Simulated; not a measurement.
System: TiRh (space group P4/mmm).

Calculation: plane-wave DFT, no spin polarisation; energies at scaled volumes of the given cell, shape and fractions fixed, counted from the fit's minimum, third-order Birch-Murnaghan fit. All runs: no spin polarisation.

k mesh 9×9×8; occupations Fermi–Dirac; smearing width 0.05 eV; potentials built-in PAW.

Settings that differ: r2SCAN: density cutoff 2000 eV, wave cutoff 500 eV; LDA: density cutoff 1680 eV, wave cutoff 420 eV.

Describe the result: the pressure against volume, with one curve for each functional. The cases: r2SCAN; LDA.

The fitted equilibrium volumes, smallest first, are LDA 14.071, r2SCAN 14.728 Å³/atom. The fitted bulk moduli, smallest first, are r2SCAN 205.1, LDA 224.5 GPa. For r2SCAN, the pressure falls from 10.57 GPa at volume 14.06 Å³/atom to −12.84 GPa at 15.85 Å³/atom, and changes sign near 14.73 Å³/atom. For LDA, the pressure falls from 0.21 GPa at volume 14.06 Å³/atom to −20.52 GPa at 15.85 Å³/atom, and changes sign near 14.07 Å³/atom.

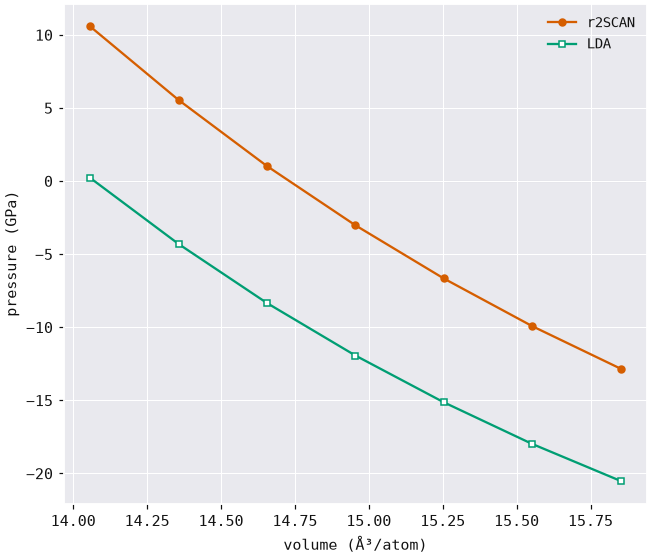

Caveats: the fit and the printed pressures may not fully agree, or the minimum may lie near the end of the range (LDA); the atomic fractions, and in a volume scan the shape, are frozen while scaling, which makes layered, chain and framework solids too stiff.

Wall-clock times with 2 atoms in the input: r2SCAN single point (7 runs), 2.8 to 3.9 s each; LDA single point (7 runs), 4.6 to 6.3 s each; r2SCAN equation of state, 22 s; LDA equation of state, 38 s. They ran on 2 threads of Arm Neoverse V2 or Intel Xeon at 2.5 GHz (Skylake/Cascade Lake). The times give a sense of scale, and aren't a controlled comparison. The hosts were shared with other jobs. The program was a development build.
